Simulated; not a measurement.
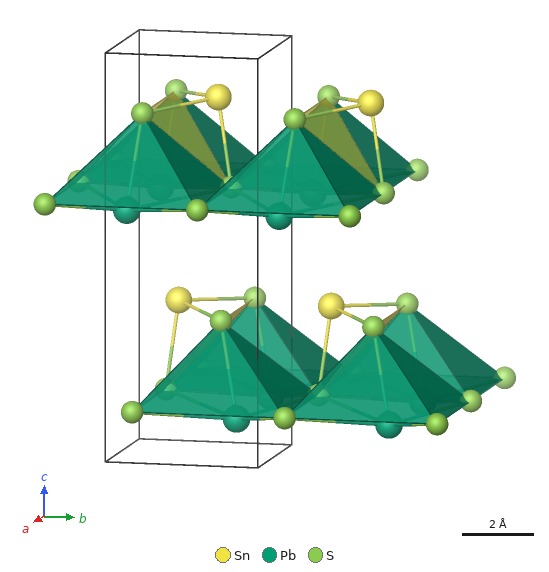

This is the input geometry for a relaxation of solid SnPbS₂ (set up in Pmc2_1). The picture is a polyhedral view of the cell of the calculation, repeated 1 × 2 × 1 with one cell outlined, seen slightly off an axis.

The calculation used DFT PBE+D3(BJ), scalar-relativistic, plane waves, PAW.

Input
```yaml
crystal:
  lattice:
    - [4.099936, 0.0, 0.0]
    - [0.0, 4.425351, 0.0]
    - [0.0, 0.0, 11.701743]
  atoms:
    - { symbol: Sn, position: [0.5, 0.37014, 0.372967] }
    - { symbol: Sn, position: [0.5, 0.62986, 0.872967] }
    - { symbol: Pb, position: [0.0, 0.139941, 0.617517] }
    - { symbol: Pb, position: [0.0, 0.860059, 0.117517] }
    - { symbol: S, position: [0.0, 0.241988, 0.855436] }
    - { symbol: S, position: [0.0, 0.758012, 0.355436] }
    - { symbol: S, position: [0.5, 0.286335, 0.154081] }
    - { symbol: S, position: [0.5, 0.713665, 0.654081] }
basis:
  ecutwfc: 420
kpoints:
  mp_grid: { grid: [6, 6, 2] }
hamiltonian:
  xc: pbe
  dispersion: d3bj
scf:
  occupations: { method: gaussian, width: 0.02 }
output:
  forces: true
  stress: true
  eigenvalues: true
  write_density: true
  write_potential: true
  elf: true
  volumetric_format: npy
relax:
  adjacent_minimum: "off"
  f_tol: 0.02
  max_steps: 70
  cell: { stress_tol: 0.1 }
```

Launched with:
```bash
dft run input.yaml --threads 2 --pin off --max-ram 5120MiB --backend cpu --events-out ev --progress --plain --runs-dir out
```

### Predict the outcome.

The largest moves relative to the cell, 0.100 Å, are those of S5 and S6. S6 goes roughly along [0 3 1]. By element the largest moves are S 0.100 Å, Pb 0.037 Å, Sn 0.019 Å. The volume changes by −6.6 %, with a 4.100 → 4.082 Å (−0.4 %), b 4.425 → 4.245 Å (−4.1 %), c 11.702 → 11.449 Å (−2.2 %). Among the contacts that change: Pb3–S6 3.502 → 3.302 Å, Pb3–S8 3.291 → 3.138 Å, Sn1–S7 2.588 → 2.574 Å, Pb3–S5 2.820 → 2.827 Å. Bond angles that change, for instance: Sn1–S6–Pb4 100.3° → 98.0°. The space group stays Pmc2_1 (No. 26). Over 5 accepted moves (7 points after the start) the energy falls by 0.105 eV per cell of the calculation. Largest force component: 0.068 eV/Å at the start, 0.0041 eV/Å at the end. The pressure goes from −1.97 to 0.00 GPa. The line search rejected the trial step at point 3 of the run, counted from 0. At 1 point the geometry stayed and the basis and grid were re-selected for the new cell (energy shift of 1.8 meV per cell of the calculation at most each time). The run took 2 min on 2 threads of Intel(R) Xeon(R) Platinum 8488C (Sapphire Rapids), on a shared host, peak memory 0.69 GiB.

After the run, drawn alike:

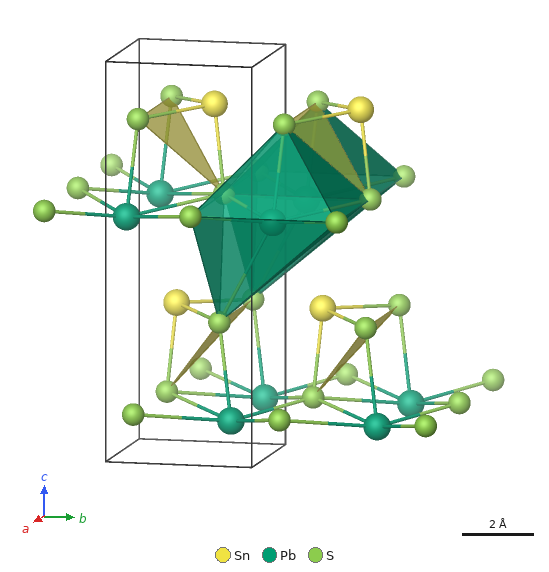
